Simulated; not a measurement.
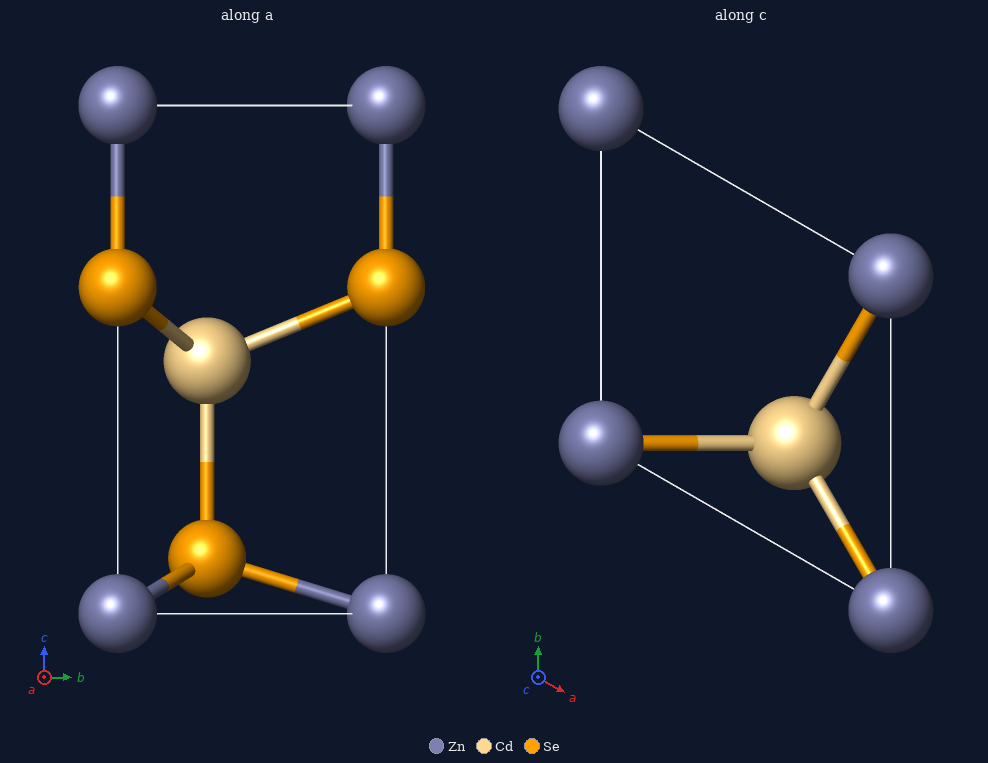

Ball-and-stick drawing of the structure, looking along the a axis and along the c axis. The edges of the conventional unit cell are marked.

ZnCdSe₂, space group P3m1 (No. 156), a = 4.22 Å, b = 4.22 Å, c = 6.93 Å, α = 90.00°, β = 90.00°, γ = 120.00°.

Electronic-structure method: DFT PBE, scalar-relativistic, plane waves, PAW. Parameters: plane waves up to 420 eV, 9×9×6 k-mesh, Gaussian smearing of 0.05 eV, no spin polarisation.

What is the electronic character?

Answer. A semiconductor at this level, with a gap of 0.66 eV on the k-mesh (the true edges may lie between mesh points, so the gap can be somewhat smaller).

What is the pressure at this volume?

Answer. The computed pressure is -0.3 GPa (stretched: it would shrink).

Provenance: a structure listed in the Materials Project. Earlier steps of the study may have refined or changed the cell and positions. A calculation with the program used it as input.

Cost: the PBE single point behind this (4 atoms in its input) took 24 s (wall time) on one thread (processor not recorded). Launch command: `dft run input.yaml --threads 1 --pin off --max-ram 1228MiB --backend cpu --events-out ev --progress --plain --runs-dir out`. The program was a development build.
